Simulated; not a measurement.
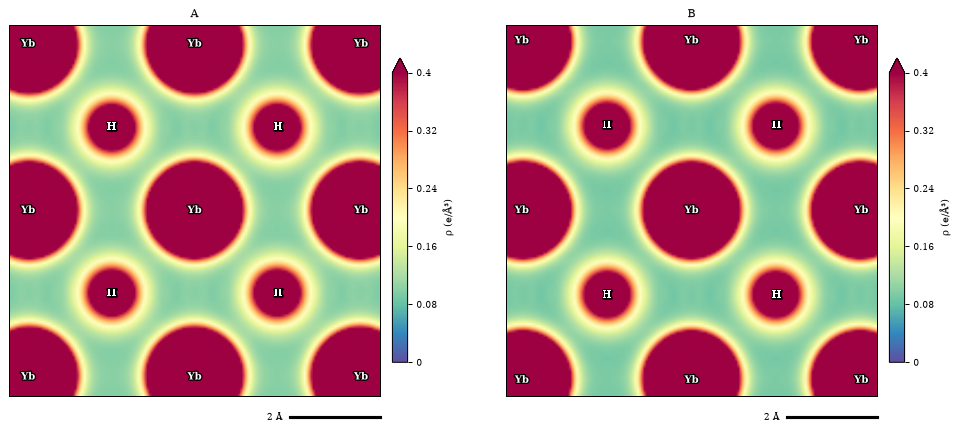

YbH$_{3}$. The valence electron density of two cells that differ in size, on the (110) plane of each (indices in the axes of the calculation cell), at one length scale and on one colour scale; one has 8.8 and the other 9.4 Å³ an atom.

The calculation used an electronic-structure code, Kohn-Sham DFT of a periodic cell, PBE, built-in PAW.

Core electrons are frozen (PAW), and the valence fields are smoothed inside the atomic spheres.

The larger cell:

```cif
data_structure
_symmetry_space_group_name_H-M 'P 1'
_symmetry_Int_Tables_number 1
_cell_length_a 3.7562
_cell_length_b 3.7562
_cell_length_c 3.7562
_cell_angle_alpha 60.000
_cell_angle_beta 60.000
_cell_angle_gamma 60.000
_cell_volume 37.48
loop_
_atom_site_label
_atom_site_type_symbol
_atom_site_fract_x
_atom_site_fract_y
_atom_site_fract_z
_atom_site_occupancy
Yb1 Yb 0.00000 0.00000 0.00000 1
H1 H 0.50000 0.50000 0.50000 1
H2 H 0.25000 0.25000 0.25000 1
H3 H 0.75000 0.75000 0.75000 1
```

The smaller cell: a = 3.684 Å, b = 3.684 Å, c = 3.684 Å, α = 60.00°, β = 60.00°, γ = 60.00°.

> Which panel shows the smaller cell, and what does the compression change?

Panel A is the smaller cell, by 6 % in volume. From the larger cell to the smaller, one Yb–H contact goes from 2.66 to 2.60 Å, and the density at its midpoint from 0.13 to 0.15 e/Å³; the pressure goes from −9 to −5 GPa.

Timing: of two timed runs behind this (PBE single point; inputs of 4 atoms), the shorter needed 3.1 s of wall time and the longer 3.5 s, on 2 threads of Arm Neoverse V2. Launch command: `dft run input.yaml --threads 2 --pin off --max-ram 5120MiB --backend cpu --events-out ev --progress --plain --runs-dir out`. The hosts were shared with other jobs. The program was a development build.
